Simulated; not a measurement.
CsRb5

The calculation's input:

```
crystal:
  lattice:
    - [0.0, 0.0, -8.1801363803]
    - [-7.530761883, -4.3478874003, 0.0]
    - [0.0, 8.6957748007, 0.0]
  atoms:
    - { symbol: Rb, position: [0.75, 0.6666666667, 0.6666666667] }
    - { symbol: Cs, position: [0.75, 1.0, 0.3333333333] }
    - { symbol: Rb, position: [0.75, 0.3333333333, 1.0] }
    - { symbol: Rb, position: [0.25, 0.3333333333, 0.3333333333] }
    - { symbol: Rb, position: [0.25, 0.6666666667, 0.0] }
    - { symbol: Rb, position: [0.25, 0.0, 0.6666666667] }
basis:
  ecutwfc: 420
kpoints:
  mp_grid: { grid: [4, 6, 6] }
hamiltonian:
  xc: pbe
  dispersion: d3bj
scf:
  occupations: { method: gaussian, width: 0.1 }
output:
  forces: true
  stress: true
  eigenvalues: true
  write_density: true
  write_potential: true
  elf: true
  volumetric_format: npy
relax:
  adjacent_minimum: "off"
  f_tol: 0.015
  max_steps: 60
  cell: { stress_tol: 0.15 }
```

Launched as:

```sh
dft run input.yaml --threads 1 --pin off --max-ram 2560MiB --backend cpu --events-out ev --progress --plain --runs-dir out
```

Below, planes, directions and counts refer to the conventional cell (a = 8.69 Å, b = 8.69 Å, c = 8.21 Å, α = 90.00°, β = 90.00°, γ = 120.00°).

The fields are those of the relaxed geometry.

Space group P-62m; a cell that goes back to a database of computed crystals (as listed there, or changed since), not necessarily the ambient phase.

All numbers below come from DFT PBE+D3(BJ), scalar-relativistic, plane waves, PAW.

What can the converged valence pseudo-density and electron localisation function tell about the bonding?

Cs–Rb (5.06 Å): ρ is about 0.01 e/Å³ halfway; the ELF is about 0.10 at the midpoint: no shared electron pair shows on this line.

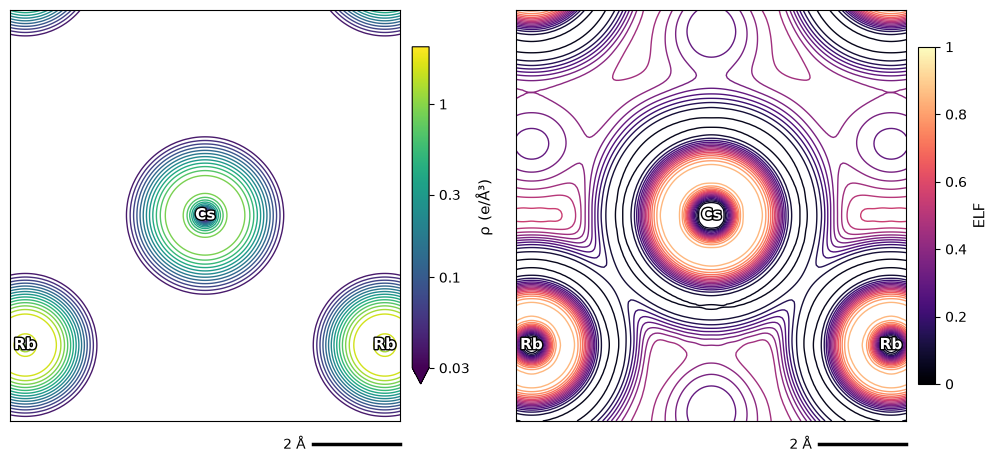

Computed valence pseudo-density and electron localisation function on the (11̄0) plane of the conventional cell, in this order. 

In a PAW calculation such maps are meaningful between the atoms, not at the nuclei.

Run time: the PBE+D3(BJ) cell relaxation behind this (6 atoms in its input) took 2.3 min (wall time) on one thread of Arm Neoverse V2, with a peak memory of 0.73 GiB. The host was shared, and the program was a development build.
